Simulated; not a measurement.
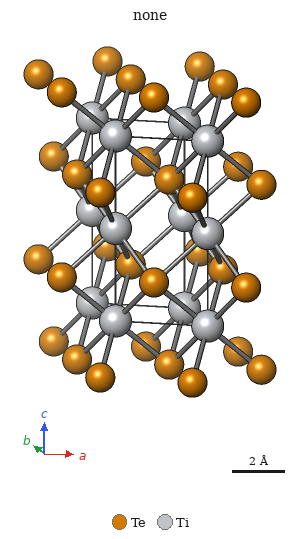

Solid TiTe (set up in P6_3/mmc), relaxed (cell and atoms) with several dispersion corrections. The picture shows the result with none. A ball-and-stick model of the cell of the calculation, seen slightly off an axis.

Computed with an electronic-structure code: PBE, built-in PAW. (plane-wave cutoff 420 eV; k-point mesh 8 × 8 × 4; occupations fermi-dirac; smearing width 0.05 eV; no spin polarisation; cell and atoms relaxed; force threshold 0.01 eV/Å)

| dispersion correction | volume (Å³/atom) | a (Å) | c (Å) |
| --- | --- | --- | --- |
| none | 21.394 | 3.690 | 7.255 |
| D3(BJ) | 20.276 | 3.600 | 7.228 |
| D3(BJ)-ATM | 20.423 | 3.612 | 7.232 |
| D4 | ? | ? | ? |

One row is withheld. What does the calculation give there?

With D4 the volume falls between D3(BJ)-ATM (20.423) and none (21.394). The calculation gives 20.678 Å³/atom (a = 3.636 Å, c = 7.224 Å). In order of volume: D3(BJ) < D3(BJ)-ATM < D4 < none; the spread is 5.5 %.

Whether another phase lies lower wasn't checked.

Run times: 4 timed runs behind this (inputs of 4 atoms) took 28 to 29 s of wall time each, on 2 threads of Arm Neoverse V1. For example: PBE+D3(BJ) cell relaxation, 28 s; PBE cell relaxation, 29 s; PBE+D4 cell relaxation, 29 s. Each time covers all that its run computed. The hosts were shared, and the program was a development build.
